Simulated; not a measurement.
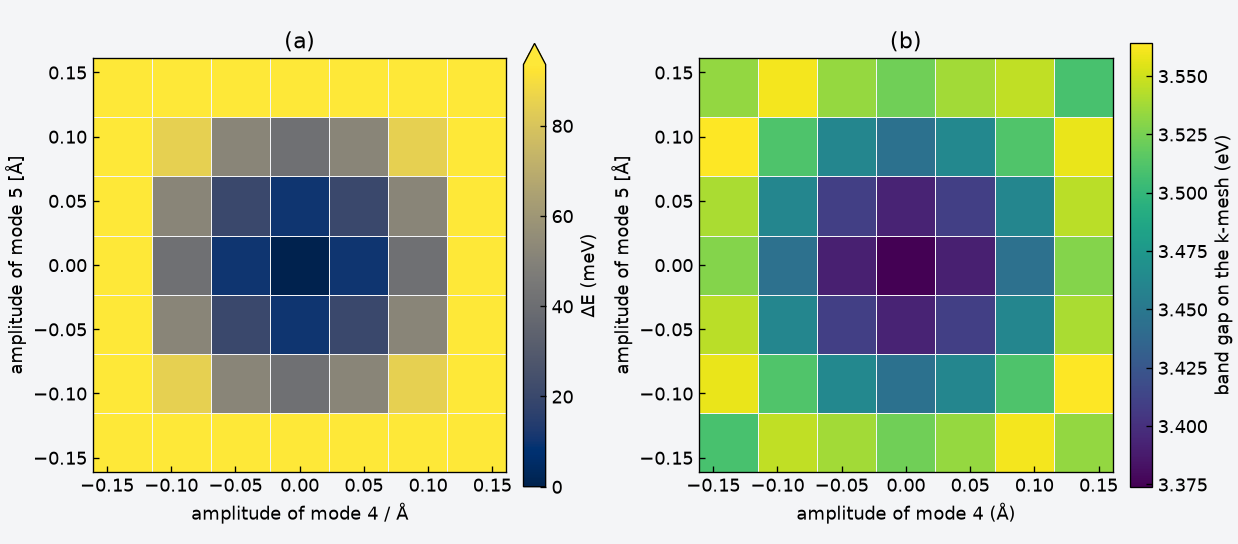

ZrO2 (Fm-3m, No. 225; 6 atoms in the cell). 
- The energy is mapped over two normal modes frozen in (zone-centre modes of the 6-atom cell of this scan, which folds in the wave vector (0, 0, 1/2) of the primitive cell).
- Coordinates scanned: (1) amplitude of mode 4 (118 cm⁻¹), largest displacement; (2) amplitude of mode 5 (118 cm⁻¹), largest displacement.
- Nothing is relaxed (the cell and all other modes fixed).
- The scan uses a 7 × 7 grid; 25 points were computed and 24 follow by symmetry.
- Points are written as (first, second).
- Energies are in meV per cell, from the lowest grid point.
- Theory: DFT PBEsol, scalar-relativistic, plane waves, PAW. Settings: cutoff 520 eV, k-mesh 9×9×8 in the order of the run's cell vectors, gaussian smearing 0.05 eV, no spin polarisation.

Panel (a) is the energy; panel (b) is the computed band gap on the k-mesh, in eV.

In the figure: one coloured cell a grid point, one colour for all values above the top of the scale.

How does the band gap on the k-mesh vary over the map, and what is it at the lowest grid point?

Answer. It runs from 3.37 eV at (0.000 Å, 0.000 Å) to 3.56 eV at (−0.138 Å, 0.092 Å). At the lowest grid point, (0.000 Å, 0.000 Å), it is 3.37 eV.

```tsv
second ↓, first →	−0.138	−0.092	−0.046	0.000	0.046	0.092	0.138
0.138	3.53	3.56	3.53	3.52	3.54	3.55	3.51
0.092	3.56	3.51	3.46	3.44	3.46	3.51	3.56
0.046	3.54	3.46	3.41	3.39	3.41	3.46	3.54
0.000	3.53	3.44	3.39	3.37	3.39	3.44	3.53
−0.046	3.54	3.46	3.41	3.39	3.41	3.46	3.54
−0.092	3.56	3.51	3.46	3.44	3.46	3.51	3.56
−0.138	3.51	3.55	3.54	3.52	3.53	3.56	3.53
```

PAW datasets: the set soft_1.

Time and hardware: the run behind this (6 atoms in its input) took 21 min of wall time on 2 threads of Arm Neoverse N1. The command was `dft run input.yaml --threads 2 --pin off --max-ram 4096MiB --backend cpu --events-out ev --progress --plain --runs-dir out`. The host was shared with other jobs. The program was a development build.
